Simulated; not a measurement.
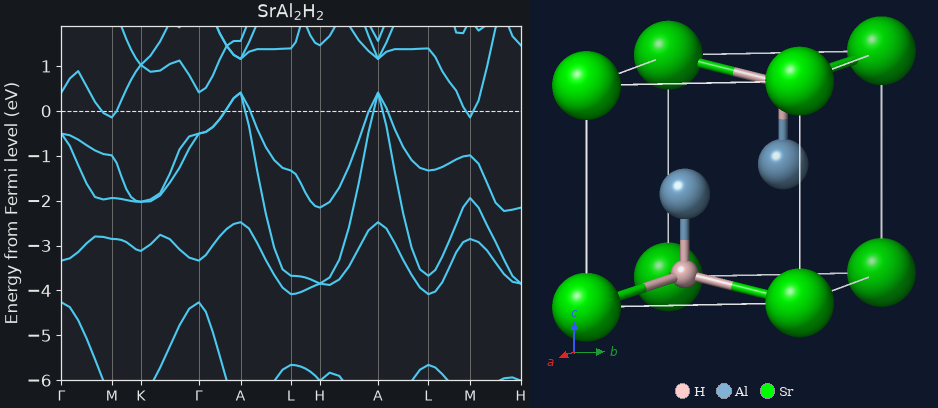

Band structure of SrAl₂H₂, space group P-3m1, 5 atoms in the cell, a database entry, rescaled, beside the structure. Method: DFT with PBE, PAW plane waves, no spin polarisation, 9×9×7 k mesh, 420 eV cutoff, Fermi-Dirac smearing of 0.1 eV. Energies are counted from the Fermi level. The path runs straight from each named point to the next. The path has few k points, so lines between them are rough.

A metal: bands cross the Fermi level along this path. The last band that the electron count would fill rises to 0.41 eV above the Fermi level at A, leaving holes there, and the next band dips to 0.14 eV below it at M, holding electrons: an overlap of 0.55 eV. At H the nearest levels lie 2.15 eV below and 1.46 eV above the Fermi level.

Time and hardware: the run behind this (5 atoms in its input) took 69 s on one thread (processor not recorded). The program was a development build.
